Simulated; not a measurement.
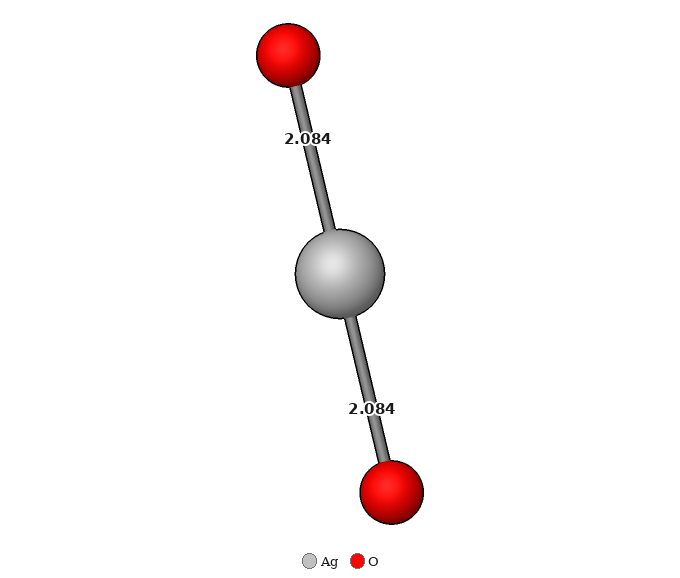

The surroundings of site Ag1 (at 0.750, 0.750, 0.750) in Ag$_{2}$O in space group Pn-3m, with bond lengths in Å.

The cell is taken from the end point of a relaxation with DFT PBE, scalar-relativistic, plane waves, PAW.

```yaml
crystal:
  lattice:
    - [4.81206, 0.00000, 0.00000]
    - [0.00000, 4.81206, 0.00000]
    - [0.00000, 0.00000, 4.81206]
  atoms:
    - { symbol: Ag, position: [0.75000, 0.75000, 0.75000] }
    - { symbol: Ag, position: [0.75000, 0.25000, 0.25000] }
    - { symbol: Ag, position: [0.25000, 0.25000, 0.75000] }
    - { symbol: Ag, position: [0.25000, 0.75000, 0.25000] }
    - { symbol: O, position: [0.00000, 0.00000, 0.00000] }
    - { symbol: O, position: [0.50000, 0.50000, 0.50000] }
```

Bond valence s = exp((R0 − d)/b), R0 fitted to published crystal structures with b = 0.37 Å; R0 in Å: Ag+–O 1.824.

> Calculate the bond-valence sum of Ag1 from the bonds drawn.

2 × 0.495 = 0.99 v.u., against a formal valence of 1: a close match.

> And over the whole structure?

```csv
site,"x, y, z",formal valence,bond-valence sum,difference
Ag1,"0.750, 0.750, 0.750",+1,1.01,0.01
O1,"0.000, 0.000, 0.000",−2,2.02,0.02
```

These sums include all anions within 5 Å. The global instability index (root mean square of the differences over all atoms) is 0.01 v.u.: little strain. Cells relaxed with PBE tend to have slightly long bonds, which would lower such sums; a cell held at other lengths needn't follow.

A run of the PBE cell relaxation behind this (6 atoms in its input) needed 57 s on one thread of Arm Neoverse V2, with a peak memory of 0.45 GiB. Launch command: `dft run input.yaml --threads 1 --pin off --max-ram 2560MiB --backend cpu --events-out ev --progress --plain --runs-dir out`. The host was shared, and the program was a development build.
